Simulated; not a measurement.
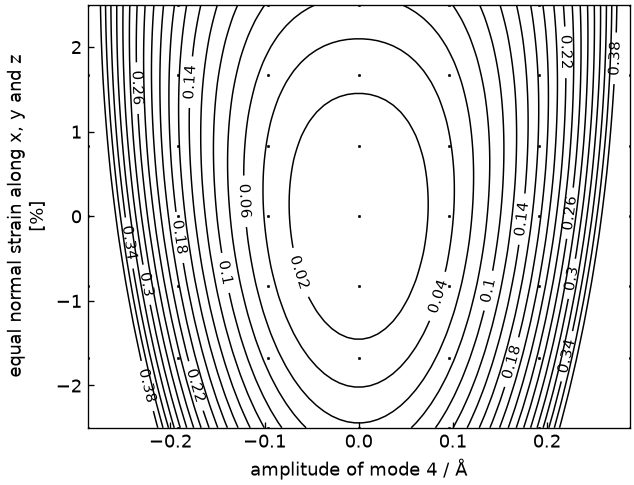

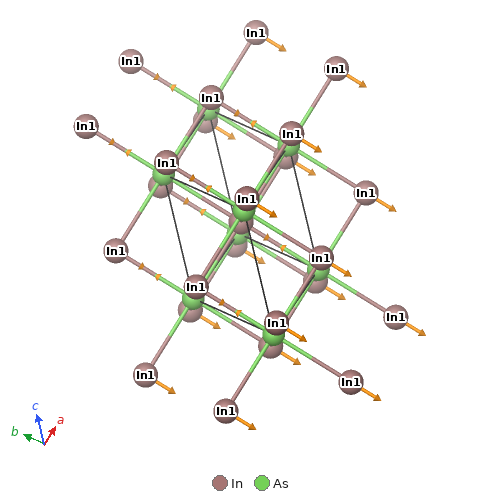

Energy landscape of InAs (Fm-3m, No. 225; 2 atoms in the cell). 
- The energy is mapped over a normal mode and a strain (zone-centre modes of the 2-atom cell of this scan) (x, y and z along the cube axes).
- The first coordinate is: amplitude of mode 4 (126 cm⁻¹), largest displacement in the unstrained cell; the second: equal normal strain along x, y and z.
- Nothing is relaxed (the pattern is fixed in fractional coordinates).
- Grid: 7 × 7 points; 28 points were computed and 21 follow by symmetry.
- Points are written as (first, second).
- Energies are in eV per cell, from the lowest grid point.
- Level of theory: DFT LDA, scalar-relativistic, plane waves, PAW. Settings: cutoff 420 eV, k-mesh 14×14×14, gaussian smearing 0.15 eV, no spin polarisation.

In the figure: contour lines labelled in eV (none above 0.38), dots at the grid points. Between grid points the surface is interpolated. The second picture is the structure at the lowest point

What does the map say about the system?

The lowest grid point is at (0.000 Å, 0.00 %). It is the only kind of minimum in the scanned range. The highest grid point, (−0.288 Å, −2.50 %), lies 0.757 eV above the lowest.

Time for the 28 points that were run: 13 min on 1 thread of Arm Neoverse N1, with other jobs on the host.

PAW datasets: the set soft_1.
